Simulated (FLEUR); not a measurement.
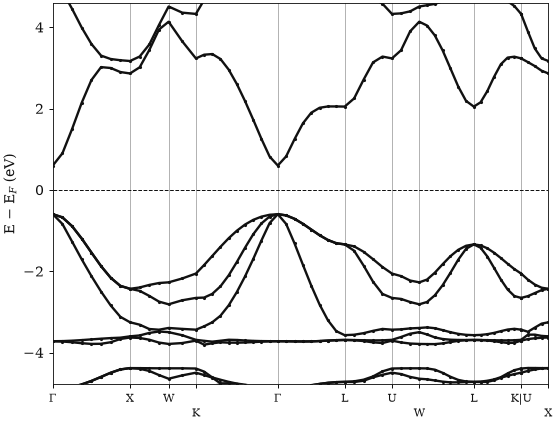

Band structure. Energies are counted from the Fermi level. The path has few k points, so lines between them are rough.

Which Bravais lattice do the labels of the path belong to?

Answer. A face-centred cubic lattice: the path Γ–X–W–K–Γ–L–U–W–L–K|U–X runs through the special points of its Brillouin zone.

Calculation on zincblende AgI, space group F-43m (No. 216), 2 atoms in the primitive cell; cubic a = 6.473 Å.

Level of theory: PBEsol, all-electron, no spin polarisation, no spin-orbit coupling, 7×7×7 k mesh, Fermi-Dirac smearing of 0.05 eV; code FLEUR MaX-R8.1 (later development tree).

Is there a gap? Give its size, its kind and where the band edges lie.

Answer. A semiconductor. The gap along this path is 1.20 eV and direct: both edges lie at Γ.

How much do the top valence band and the lowest conduction band disperse along the path?

Answer. The top valence band spans 1.8 eV and the lowest conduction band 3.5 eV.

Spin-orbit coupling is left out, which matters for I. LDA, GGA and most meta-GGA functionals understate gaps.

Run time: the PBEsol band structure behind this (2 atoms in its input) took 3.3 min (wall time) on one thread of Intel Xeon at 2.5 GHz (Skylake/Cascade Lake). The command was `inpgen -f crystal.txt -profile fastHighL; fleur_MPI; fleur_MPI (bands)`. The host was shared, so the time is rough.
